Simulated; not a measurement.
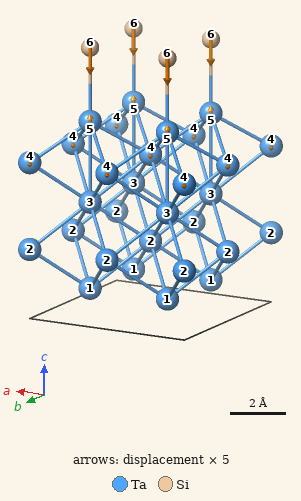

A constrained relaxation of a slab of composition Ta₅Si (cut from the Im-3m phase). The starting structure is drawn; orange arrows show the displacements, magnified 5 times.

A ball-and-stick model of the 2 × 2 repeat of the cell, outlined in the plane, without the vacuum, seen from a free direction.

Case: Si put at a top Ta site. The slab is the (1 0 0) face of Ta with Si on it. 2 atoms are held fixed.

Theory: DFT PBEsol, scalar-relativistic, plane waves, PAW.

The input:
```yaml
crystal:
  lattice:
    - [3.2805195246, 0.0, 0.0]
    - [0.0, 3.2805195246, 0.0]
    - [0.0, 0.0, 25.5610390493]
  atoms:
    - { symbol: Ta, position: [0.5, 0.5, 0.3325373427] }
    - { symbol: Ta, position: [0.0, 0.0, 0.3967076512] }
    - { symbol: Ta, position: [0.5, 0.5, 0.4611411122] }
    - { symbol: Ta, position: [0.0, 0.0, 0.5263369554] }
    - { symbol: Ta, position: [0.5, 0.5, 0.5815099114] }
    - { symbol: Si, position: [0.5, 0.5, 0.6918340651] }
basis:
  ecutwfc: 420
kpoints:
  mp_grid: { grid: [9, 9, 1] }
hamiltonian:
  xc: pbesol
scf:
  occupations: { method: gaussian, width: 0.1 }
output:
  forces: true
  eigenvalues: true
  write_density: true
  write_potential: true
  elf: true
  volumetric_format: npy
relax:
  adjacent_minimum: "off"
  f_tol: 0.03
  max_steps: 70
  constraints: [{ sites: [0, 1] }]
efield:
  axis: 3
  dipole_correction: true
  ramp_width: 0.04
```

Launched with:
```bash
dft run input.yaml --threads 1 --pin off --max-ram 2560MiB --backend cpu --events-out ev --progress --plain --runs-dir out
```

Q: Which element moves most?

A: Silicon: up to 0.21 Å, against 0.06 Å for tantalum.

Q: Describe the change and its energy.

A: The energy falls by 0.164 eV per cell of the calculation in 4 geometry steps. Largest force component left free by the constraints: 1.4 eV/Å at the start, 0.0028 eV/Å at the end. Si6 moves most: 0.21 Å along the normal (−c). By element the largest moves are Si 0.21 Å, Ta 0.06 Å. The lattice vectors keep their values. Among the contacts that change: Ta5–Si6 2.820 → 2.551 Å, Ta3–Ta5 3.077 → 3.149 Å, Ta4–Ta5 2.715 → 2.765 Å, Ta2–Ta4 3.313 → 3.276 Å. Among the angles between lasting bonds that change: Ta4–Ta5–Ta4 117.4° → 114.0°.

Limits of the set-up: the periodic images lie only 3.3 Å apart, so the values are limited by the cell's size.

Run time: the PBEsol relaxation behind this (6 atoms in its input) needed 79 s (wall time) on one thread of Arm Neoverse V2, with a peak memory of 0.49 GiB. The host was shared, so the time is rough. The program was a development build.
